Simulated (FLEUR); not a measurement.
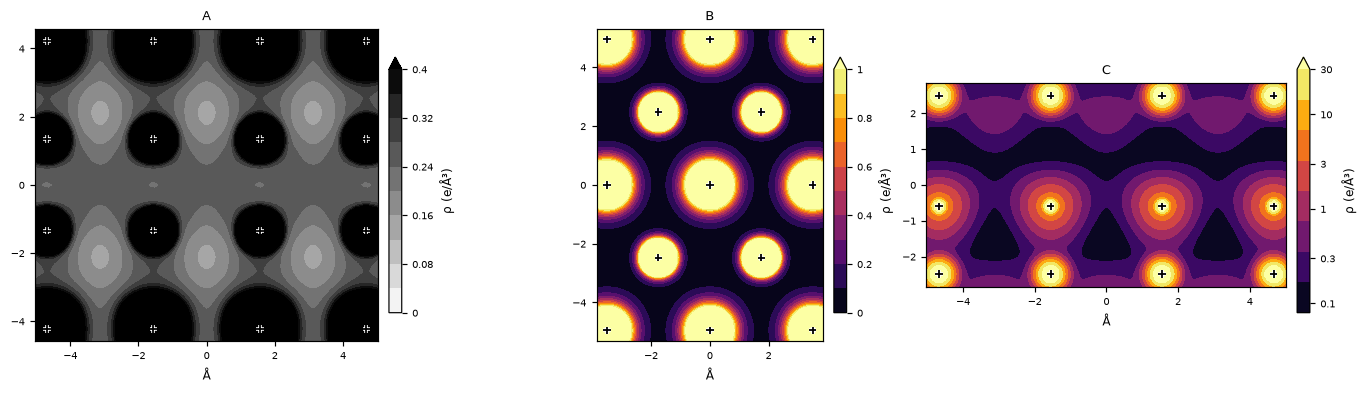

The total electron density of 3 systems, each on a plane through atoms (crosses mark nuclei in the plane).

The calculation used Kohn-Sham DFT of a periodic cell, PBEsol, all-electron (FLEUR MaX-R8.1 (later development tree)).

System 1: AlN, the (100) plane of the conventional cell. Space group P6₃mc.

```cif
data_structure
_symmetry_space_group_name_H-M 'P 1'
_symmetry_Int_Tables_number 1
_cell_length_a 3.1130
_cell_length_b 3.1130
_cell_length_c 4.9810
_cell_angle_alpha 90.000
_cell_angle_beta 90.000
_cell_angle_gamma 120.000
_cell_volume 41.80
loop_
_atom_site_label
_atom_site_type_symbol
_atom_site_fract_x
_atom_site_fract_y
_atom_site_fract_z
_atom_site_occupancy
Al1 Al 0.66667 0.33333 0.50000 1
Al2 Al 0.33333 0.66667 0.00000 1
N1 N 0.66667 0.33333 0.88000 1
N2 N 0.33333 0.66667 0.38000 1
```

System 2: Al2Ru, the (100) plane of the conventional cell. Space group I4/mmm; a cell that goes back to a database of computed crystals (as listed there, or changed since), not necessarily the ambient phase.

System 3: NaCl, the (110) plane of the conventional cell. Space group Pm-3m; a cell that goes back to a database of computed crystals (as listed there, or changed since), not necessarily the ambient phase.

```xyz
2
Lattice="3.5022 0.0000 0.0000 0.0000 3.5022 0.0000 0.0000 0.0000 3.5022" Properties=species:S:1:pos:R:3 pbc="T T T"
Cl    1.7511    1.7511    1.7511
Na    0.0000    0.0000    0.0000
```

Match each panel to its system.

Answer. Panel A is system 2, Al2Ru: the plane holds Ru and Al. Al–Al (2.69 Å): the density is about 0.24 e/Å³ at the midpoint. Panel B is system 3, NaCl: the plane holds Cl and Na. Na–Cl (3.03 Å): ρ is about 0.09 e/Å³ halfway. Panel C is system 1, AlN: the plane holds Al and N. Al–N (1.89 Å): ρ at the midpoint is about 0.7 e/Å³.

Wall times: PBEsol single point (2 runs, 2 to 3 atoms), 37 s to 13 min each; PBEsol band structure (4 atoms), 21 min. They ran on one thread of various AMD EPYC and Arm Neoverse processors. Launch command of the longest: `inpgen -f crystal.txt -profile fastHighL; fleur_MPI; fleur_MPI (bands)`. The times give a sense of scale, and aren't a controlled comparison. The hosts were shared with other jobs.
